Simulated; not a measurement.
Consider Nb$_{12}$BN$_{12}$Cl$_{3}$ (slab).

```
CELL_PARAMETERS angstrom
6.25301 0.00000 0.00000
-3.12650 5.41526 0.00000
0.00000 0.00000 24.38195
ATOMIC_POSITIONS crystal
Nb 0.16667 0.33333 0.32811
Nb 0.16667 0.83333 0.32811
Nb 0.66667 0.33333 0.32811
Nb 0.66667 0.83333 0.32811
N 0.33333 0.16667 0.38046
N 0.33333 0.66667 0.38046
N 0.83333 0.16667 0.38046
N 0.83333 0.66667 0.38046
Nb 0.50000 0.50000 0.43281
Nb 0.50000 0.00000 0.43281
Nb 0.00000 0.50000 0.43281
Nb 0.00000 0.00000 0.43281
N 0.65827 0.33874 0.48392
N 0.65471 0.81292 0.48370
N 0.18781 0.34506 0.48377
N 0.16944 0.83257 0.48448
Nb 0.85092 0.65501 0.54473
Nb 0.84079 0.16082 0.52842
Nb 0.34910 0.65272 0.54978
Nb 0.34447 0.15064 0.54628
N 0.01388 0.49916 0.57958
N 0.00825 0.99135 0.57621
N 0.51059 0.49089 0.58205
N 0.50213 0.98723 0.57973
B 0.97819 0.48785 0.74135
Cl 0.97901 0.76751 0.73921
Cl 0.25794 0.48824 0.74119
Cl 0.69966 0.20837 0.74354
```

Relaxed with some atoms or directions held in place (force components of up to 1.5 eV/Å remain).

These are results of DFT PBE, scalar-relativistic, plane waves, PAW, not measurements.

### What will maps of the valence pseudo-density and electron localisation function show?

B–Cl (1.75 Å): the density is about 1.4 e/Å³ at the midpoint; the ELF peaks at about 0.90 between the atoms.

### Does the calculation give a band gap?

It is metallic or semimetallic at this level of theory: no gap opens.

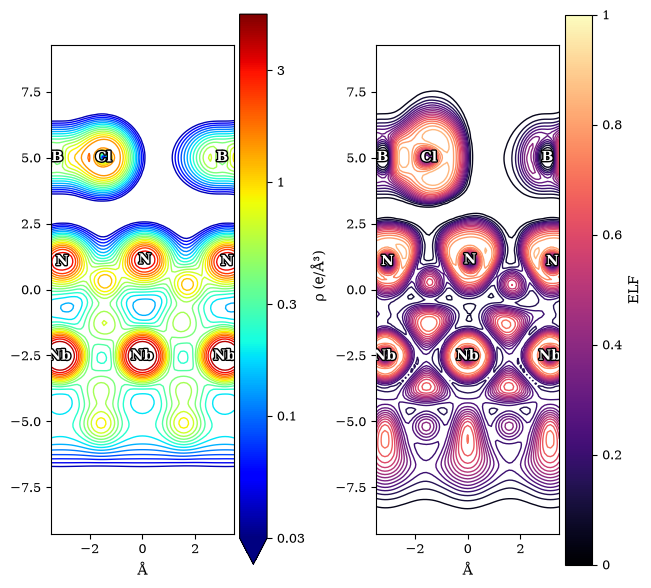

Computed valence pseudo-density and electron localisation function on the (010) plane of the calculation cell, a cut from vacuum to vacuum, in this order. Atoms just off the plane (Nb, 0.8 Å away and N, 0.8 Å away) can leave unmarked features too.

In a PAW calculation such maps are meaningful between the atoms, not at the nuclei.

The PBE relaxation behind this (28 atoms in its input) took 16 min of wall time on 4 threads of Intel Xeon 6975P-C (Granite Rapids), with a peak memory of 3.1 GiB. Launch command: `dft run input.yaml --threads 4 --pin off --max-ram 10240MiB --backend cpu --events-out ev --progress --plain --runs-dir out`. The host was shared, so the time is rough. The program was a development build.
